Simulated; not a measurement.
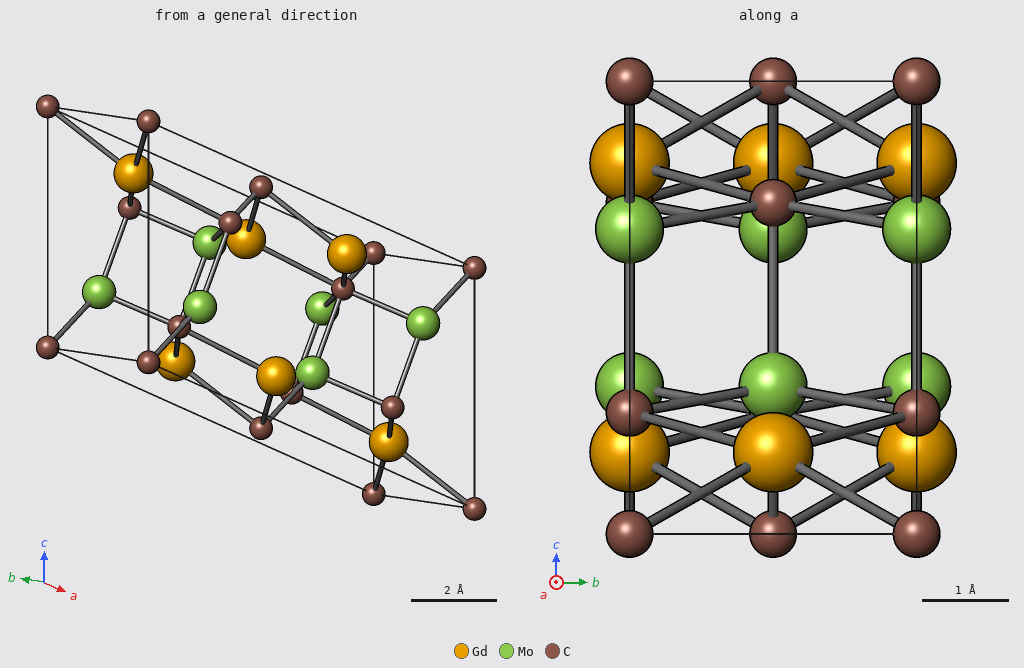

The crystal in a ball-and-stick representation, seen from a general direction and along the a axis. The parallelepiped is the conventional unit cell.

Which compound is drawn?

Answer. Gd₂Mo₂C₃. The cell holds 4 Gd, 4 Mo, 6 C, counting shared atoms by their share.

Which of the Bravais lattices applies?

Answer. Base-centred monoclinic.

Determine the space group.

Answer. C2/m (No. 12), with Gd on 4i, Mo on 4i, C on 4i and C on 2a.

What are the neighbours of Mo?

Answer. Four C at about 2.1 to 2.2 Å. Some metal-metal contacts may not be counted.

How far does the bonding extend?

Answer. The bonds build a three-dimensional framework.

The cell started as a measured structure from the Crystallography Open Database. Earlier steps of the study, as a rule a relaxation of our own, may have changed the cell and positions, so they can lie some per cent off the listed ones. The program was used for an electronic-structure calculation on it.

Run time: the r2SCAN single point behind this (7 atoms in its input) took 19 s of wall time on 8 threads of Arm Neoverse V2, with a peak memory of 1.4 GiB. The host was shared, and the program was a development build.
